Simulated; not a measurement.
**ZrSe2: density, localisation and related maps**

```cif
data_structure
_symmetry_space_group_name_H-M 'P 1'
_symmetry_Int_Tables_number 1
_cell_length_a 3.8675
_cell_length_b 3.8675
_cell_length_c 6.0827
_cell_angle_alpha 90.000
_cell_angle_beta 90.000
_cell_angle_gamma 120.000
_cell_volume 78.79
loop_
_atom_site_label
_atom_site_type_symbol
_atom_site_fract_x
_atom_site_fract_y
_atom_site_fract_z
_atom_site_occupancy
Zr1 Zr 0.00000 0.00000 0.00000 1
Se1 Se 0.33333 0.66667 0.26481 1
Se2 Se 0.66667 0.33333 0.73519 1
```

Space group P-3m1; not relaxed (largest force 0.6 eV/Å); computed pressure about −6 GPa in this cell; PAW files of the earlier set (soft_1).

These are results of DFT PBE+D3(BJ), scalar-relativistic, plane waves, PAW, not measurements.

The density is the valence pseudo-density of a PAW calculation; it isn't the true density close to the nuclei.

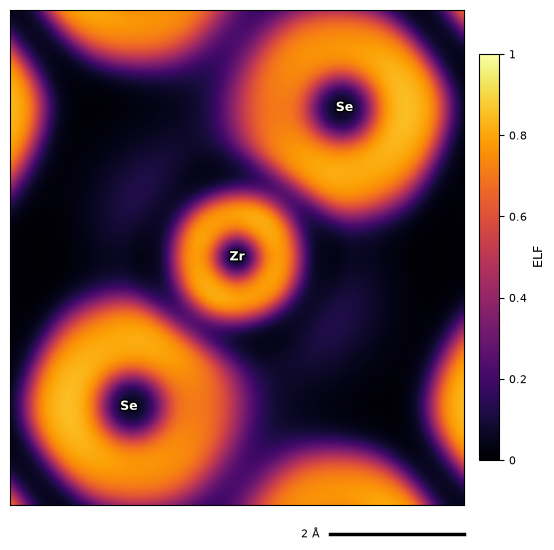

Figure 1. ELF on the (110) plane of the conventional cell.

### Read the bonding off the picture.

Atoms in the plane: Zr and Se.
Zr–Se (2.75 Å): the ELF is about 0.45 at the midpoint.
The features right at Zr lie inside the PAW spheres, where the map follows smoothed inner orbitals and isn't to be read closely.

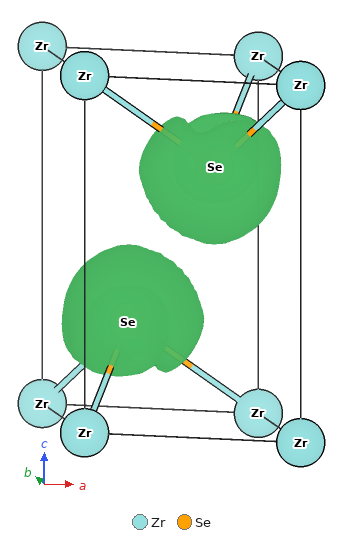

Figure 2. Isosurface of the ELF at 0.75 (green), seen slightly off an axis. Only the valence region is drawn (cores and ρ < 0.01 e/Å³ removed). Sticks mark near contacts.

### Describe the localisation domains.

The ELF exceeds this value in two regions wrapped around Se (the valence shell of each), counted in one cell of 3 atoms. Regions shared between cells count once.

The PBE+D3(BJ) single point behind this (3 atoms in its input) took 19 s of wall time on one thread of Intel Xeon Platinum 8488C (Sapphire Rapids), with a peak memory of 0.61 GiB. Command: `dft run input.yaml --threads 1 --pin off --max-ram 2048MiB --backend cpu --events-out ev --progress --plain --runs-dir out`. The host was shared, and the program was a development build.
